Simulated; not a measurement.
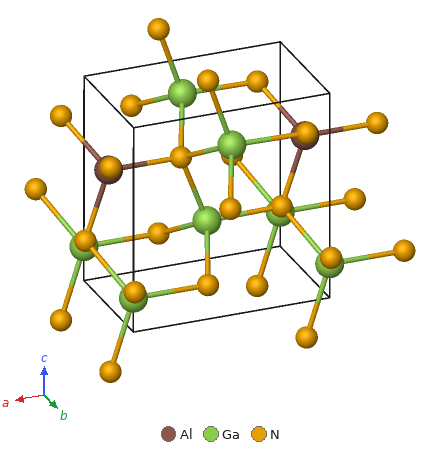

AlGa3N4, space group Pm (No. 6), a = 5.194 Å, b = 3.195 Å, c = 5.532 Å, α = 90.00°, β = 90.04°, γ = 90.00°

| site | Wyckoff | x | y | z |
| --- | --- | --- | --- | --- |
| Al | 1b | 0.0005 | 0.5000 | 0.6673 |
| Ga1 | 1b | 0.4991 | 0.5000 | 0.3352 |
| Ga2 | 1a | 0.4992 | 0.0000 | 0.8313 |
| Ga3 | 1a | 0.9998 | 0.0000 | 0.1662 |
| N1 | 1b | 0.1193 | 0.5000 | 0.3412 |
| N2 | 1a | 0.1170 | 0.0000 | 0.8253 |
| N3 | 1a | 0.6202 | 0.0000 | 0.1662 |
| N4 | 1b | 0.6325 | 0.5000 | 0.6673 |

Origin: the geometry relaxed with the program, DFT PBE, scalar-relativistic, plane waves, PAW.

Question: Compute the Voronoi cell of each site (no radii): faces and volume.

Answer:
```tsv
site	faces above 1 % of the sphere	volume (Å³)	solid angle by neighbour (%)
Al	9	10.96	N 93 Ga 5 Al 2
Ga1	11	11.58	N 92 Ga 8 Al 0
Ga2	11	11.66	N 91 Ga 8 Al 0
Ga3	11	11.73	N 92 Al 4 Ga 3
N1	9	11.46	Ga 70 Al 22 N 7
N2	9	11.44	Ga 48 Al 45 N 7
N3	11	11.53	Ga 93 N 7
N4	11	11.45	Ga 65 Al 26 N 9
```

Weighted by multiplicity the volumes add up to the cell volume, 91.8 Å³.

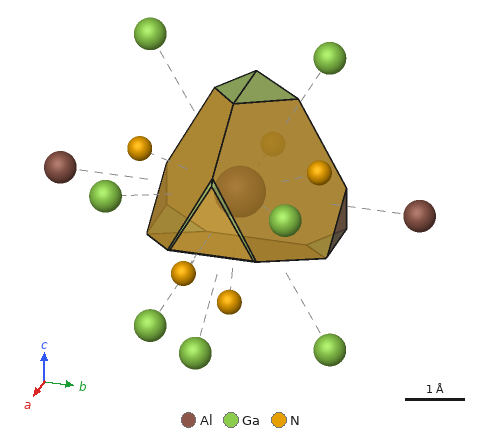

The computed Voronoi cell of Al, with the neighbours that bound it.

The PBE cell relaxation behind this (8 atoms in its input) took 4.5 min on one thread of Arm Neoverse N1, with a peak memory of 0.54 GiB. Launch command: `dft run input.yaml --threads 1 --pin off --max-ram 2560MiB --backend cpu --events-out ev --progress --plain --runs-dir out`. The host was shared, and the program was a development build.
